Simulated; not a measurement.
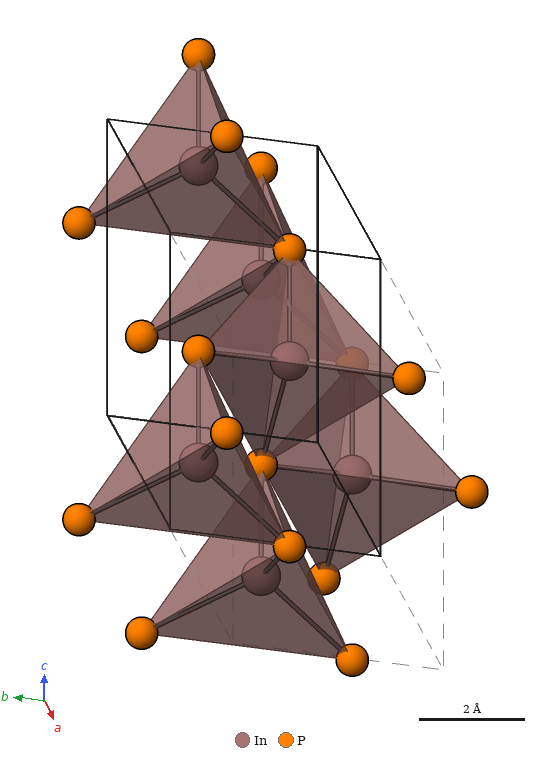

Figure: polyhedral view from a general direction. The solid frame is a single conventional unit cell within a 2×1×1 block. Some neighbours outside the box are added. Cell: a = 4.128 Å, b = 4.128 Å, c = 6.775 Å, α = 90.00°, β = 90.00°, γ = 120.00°.

Explain the picture.

Chemical formula InP. Its lattice is primitive hexagonal, its space group P6_3mc (No. 186). It belongs to the family called wurtzite. Content of the cell: 2 In, 2 P (Z = 2). The polyhedra are InP4 tetrahedra; they share corners. Each In atom has four P in a tetrahedral arrangement at about 2.5 Å around it. P sits among four In in a tetrahedral arrangement at about 2.5 Å. The bonds build a three-dimensional framework.

The cell started as a structure listed in the Materials Project. The cell was then strained or its atoms displaced on purpose. It was relaxed at fixed volume with DFT r2SCAN, scalar-relativistic, plane waves, PAW.

Time and hardware: a run of the r2SCAN fixed-volume relaxation behind this (4 atoms in its input) took 52 s (wall time) on one thread of AMD EPYC 7571, with a peak memory of 0.58 GiB. The host was shared, and the program was a development build.
